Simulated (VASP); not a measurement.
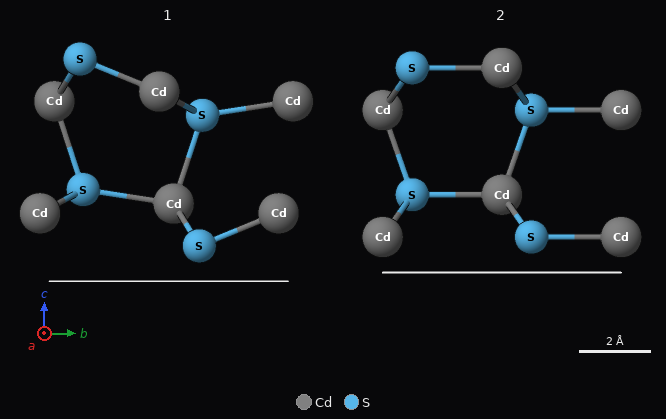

Two geometries of a slab of composition CdS, drawn at one scale. One is the start of a relaxation, the other its converged end. Style: ball-and-stick. Shown: the 2 × 1 repeat of the cell, outlined in the plane, without the vacuum, along the a axis.

Method: Kohn-Sham DFT of a periodic cell, PBEsol, VASP PAW PBE potentials, recommended (VASP). Set-up: plane-wave cutoff 520 eV; k-point mesh 7 × 4 × 1; occupations gaussian; smearing width 0.03 eV; no spin polarisation.

> Which of the two is the end point?

Structure 1 is the relaxed one. The run lets the atoms move in a fixed cell. The largest moves relative to the structure's centre, 0.72 Å, are those of Cd atoms. By element the largest moves are Cd 0.72 Å, S 0.25 Å. The cell stays as it was. Among the contacts that change: Cd–S 2.531 → 2.415 Å, Cd–S 2.526 → 2.619 Å, Cd–S 2.531 → 2.581 Å, Cd–S 2.526 → 2.489 Å. Among the angles between lasting bonds that change: S–Cd–S 109.2° → 123.7°, Cd–S–Cd 109.2° → 95.0°, Cd–S–Cd 109.7° → 96.0°. Over 24 geometry steps the energy falls by 0.901 eV per cell of the calculation. The largest force component goes from 0.98 to 0.015 eV/Å.

Timing: the PBEsol relaxation behind this (8 atoms in its input) took 26 min (wall time) on 2 MPI ranks of Intel Xeon 6975P-C (Granite Rapids). The command was `mpirun -np 2 vasp_std > vasp.out`. The host was shared with other jobs.
